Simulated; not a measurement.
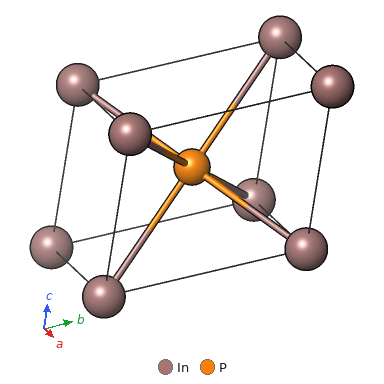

System: InP, space group Fm-3m (No. 225). The picture shows the cell.

Starting cell:
```yaml
crystal:
  lattice:
    - [0.00000, 2.77016, 2.77016]
    - [2.77016, 0.00000, 2.77016]
    - [2.77016, 2.77016, 0.00000]
  atoms:
    - { symbol: In, position: [0.00000, 0.00000, 0.00000] }
    - { symbol: P, position: [0.50000, 0.50000, 0.50000] }
```

Displacement pattern for amplitude 1 (x, y, z for each atom, in the order of the cell):
| atom | x | y | z |
| --- | --- | --- | --- |
| In1 | −0.19 | −0.19 | 0.00 |
| P2 | 0.71 | 0.71 | 0.00 |

How it was computed, with an electronic-structure code: a normal mode of the cell frozen into a crystal at growing amplitude, by plane-wave density functional theory with PAW datasets, free energies less that of the undisturbed cell, pressure positive in compression; scalar-relativistic. Level: PBE, no spin polarisation.

| setting | value |
| --- | --- |
| wave cutoff | 420 eV |
| k mesh | 18×18×18 |
| occupations | Gaussian |
| smearing width | 0.15 eV |
| k shift | (0, 0, 0) (mesh steps) |
| start | relaxed |

The points at mode amplitude −0.15, −0.05, 0.1 and 0.2 follow from computed ones by symmetry.

Describe the result: the energy change, force along the mode and pressure against mode amplitude. The mode amplitude takes the values −0.200, −0.150, −0.100, −0.050, 0.000, 0.025, 0.050, 0.075, 0.100, 0.125, 0.150, 0.175, 0.200 Å.

The energy rises on both sides of the starting structure, which is therefore the lowest of these points. The energy change is 69.1 meV/cell at mode amplitude −0.200 Å and 69.1 meV/cell at 0.200 Å; the lowest computed point is at mode amplitude 0.000 Å (0.0 meV/cell), in a single well. The force along the mode falls from 0.71 eV/Å at mode amplitude −0.200 Å to −0.71 eV/Å at 0.200 Å, and changes sign near 0.000 Å. The pressure goes from 1.779 GPa at mode amplitude −0.200 Å to 1.779 GPa at 0.200 Å, not monotonically, with a low of 0.006 GPa at 0.000 Å.

```tsv
mode amplitude, largest move (Å)	energy change (meV/cell)	force along the mode (eV/Å)	pressure (GPa)
-0.200	69.1	0.71	1.779
-0.150	38.3	0.52	1.002
-0.100	16.8	0.34	0.449
-0.050	4.2	0.17	0.117
0.000	0.0	0.00	0.006
0.025	1.0	-0.08	0.034
0.050	4.2	-0.17	0.117
0.075	9.4	-0.25	0.255
0.100	16.8	-0.34	0.449
0.125	26.4	-0.43	0.698
0.150	38.3	-0.52	1.002
0.175	52.4	-0.62	1.363
0.200	69.1	-0.71	1.779
```

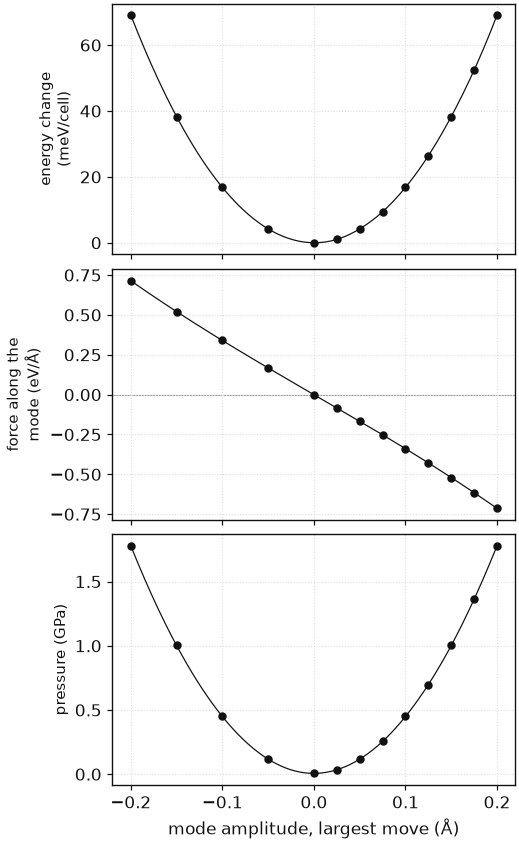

Timing: 9 of the runs behind this (PBE single point; inputs of 2 atoms) needed 17 to 73 s of wall time each (median 70 s), on 2 threads of Intel Xeon at 2.5 GHz (Skylake/Cascade Lake). Launch command: `dft run input.yaml --threads 2 --pin off --max-ram 5120MiB --backend cpu --events-out ev --progress --plain --runs-dir out`. The hosts were shared, and the program was a development build.
